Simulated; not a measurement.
## Electronic structure of W3O in real space

```
W O
1.0
     4.88450    0.00000    0.00000
     0.00000    4.88450    0.00000
     0.00000    0.00000    5.07988
W O
6 2
Direct
  0.50000 0.25000 0.00000
  0.00000 0.00000 0.75000
  0.25000 0.50000 0.50000
  0.50000 0.75000 0.00000
  0.00000 0.00000 0.25000
  0.75000 0.50000 0.50000
  0.50000 0.00000 0.50000
  0.00000 0.50000 0.00000
```

Space group P4₂/mmc; a structure from a database of computed crystals, not necessarily the ambient phase; changed on purpose from its base cell (strain +0.000 along x and y, +0.040 along z, atoms carried along); not relaxed (largest force 0.4 eV/Å); computed pressure about −9 GPa in this cell.

Level of theory: DFT PBE, scalar-relativistic, plane waves, PAW.

Core electrons are frozen (PAW), and the valence fields are smoothed inside the atomic spheres.

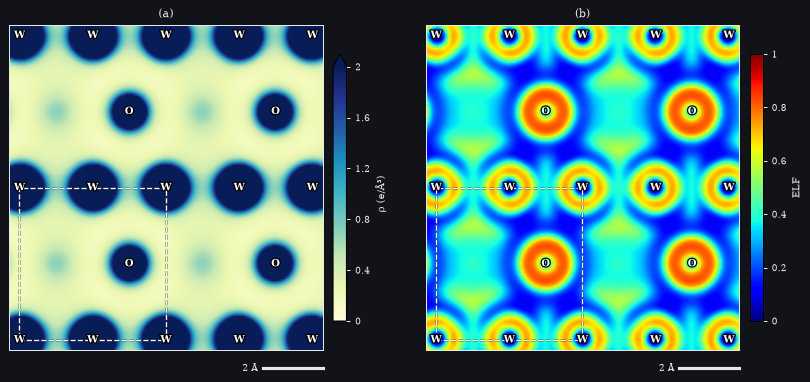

Figure 1. (a) valence electron density; (b) ELF on the (100) plane of the conventional cell.

Q: Interpret the plot.

A:
- The section cuts through W and O sites.
- W–W (2.44 Å): ρ is about 0.69 e/Å³ halfway; the ELF is about 0.40 at the midpoint.
- W–O (2.82 Å): the density is about 0.18 e/Å³ at the midpoint; the ELF is about 0.10 at the midpoint (no localised pair shows between them).
- Between the atoms the lowest density in this plane is 0.17 e/Å³.
- The features right at W lie inside the PAW spheres, where the map follows smoothed inner orbitals and isn't to be read closely.

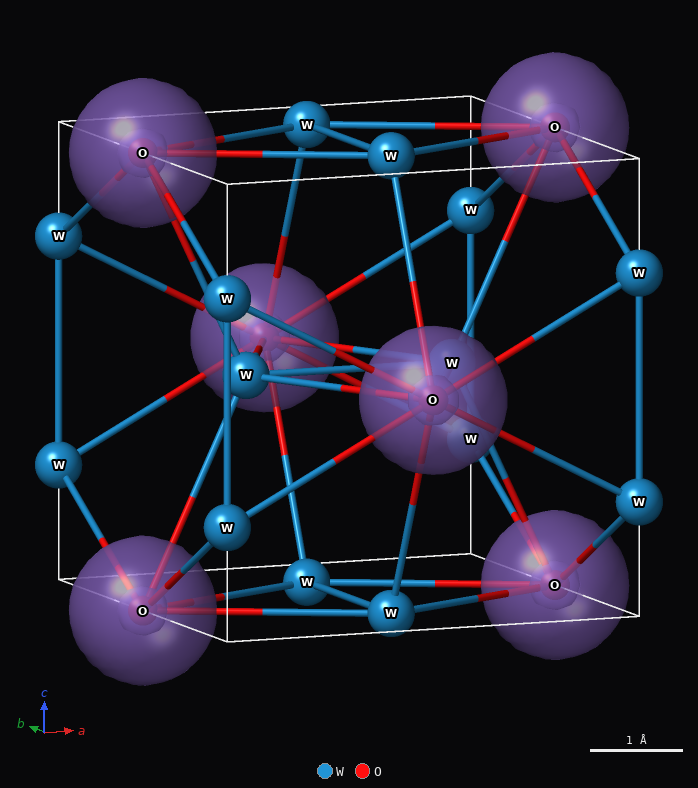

Figure 2. Isosurface of the electron localisation function at 0.65 (purple), seen slightly off an axis. Core shells and regions of very low density are left out. Sticks mark near contacts.

Q: What do the ELF domains correspond to?

A: The ELF exceeds this value in two regions wrapped around O (the valence shell of each), counted in one cell of 8 atoms. Regions shared between cells count once.


 W–O (2.73 Å): the ELF is about 0.10 at the midpoint: no localised pair shows between them.

Q: Metal or insulator at this level of theory?

A: It has no gap at the Fermi level in this calculation; for some compounds with open d or f shells that is a failure of the functional, or of the magnetic order tried, and not a property.

Timing: the PBE single point behind this (8 atoms in its input) took 38 s (wall time) on 2 threads of Intel Xeon at 2.5 GHz (Skylake/Cascade Lake), with a peak memory of 0.67 GiB. Launch command: `dft run input.yaml --threads 2 --pin off --max-ram 5120MiB --backend cpu --events-out ev --progress --plain --runs-dir out`. The host was shared with other jobs. The program was a development build.
